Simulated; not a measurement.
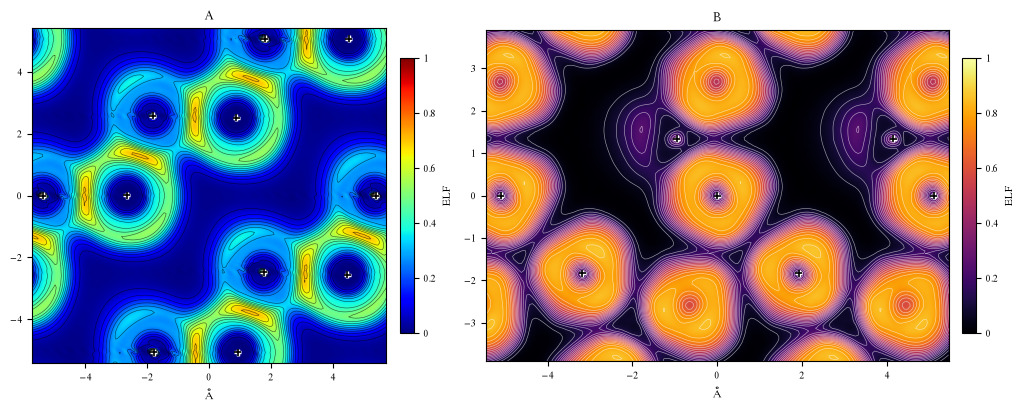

The electron localisation function of 2 systems, each on a plane through atoms (crosses mark nuclei in the plane).

Computed with DFT PBE, scalar-relativistic, plane waves, PAW.

System 1: Ga$_{15}$Sb$_{16}$ (cell with a defect), the (011̄) plane of the calculation cell. Computed without spin polarisation.

System 2: SiO$_{2}$, the (011̄) plane of the conventional cell. Space group P3₁21; a cell that goes back to a database of computed crystals (as listed there, or changed since), not necessarily the ambient phase; computed pressure about −6 GPa in this cell.

```
CELL_PARAMETERS angstrom
5.10538 0.00000 0.00000
-2.55269 4.42139 0.00000
0.00000 0.00000 5.58505
ATOMIC_POSITIONS crystal
Si 0.00000 0.47949 0.16667
Si 0.52051 0.52051 0.50000
Si 0.47949 0.00000 0.83333
O 0.58396 0.83576 0.63084
O 0.83576 0.58396 0.36916
O 0.74820 0.16424 0.03582
O 0.41604 0.25180 0.70249
O 0.25180 0.41604 0.29751
O 0.16424 0.74820 0.96418
```

### Match each panel to its system.

Panel A is system 1, Ga$_{15}$Sb$_{16}$: the plane holds Ga and Sb. Ga–Sb (2.72 Å): the ELF peaks at about 0.70 between the atoms. Panel B is system 2, SiO$_{2}$: the plane holds Si and O. Si–O (1.65 Å): the ELF peaks at about 0.85 between the atoms, as expected for a polar covalent bond.

Wall times: PBE single point (9 atoms), 5.6 s on 2 threads of Arm Neoverse V2; PBE relaxation (31 atoms), 5.8 min on 4 threads of Arm Neoverse V1. Launch command of the longer: `dft run input.yaml --threads 4 --pin off --max-ram 10240MiB --backend cpu --events-out ev --progress --plain --runs-dir out`. Each time covers all that its run computed. The hosts were shared, so the times are rough. The program was a development build.
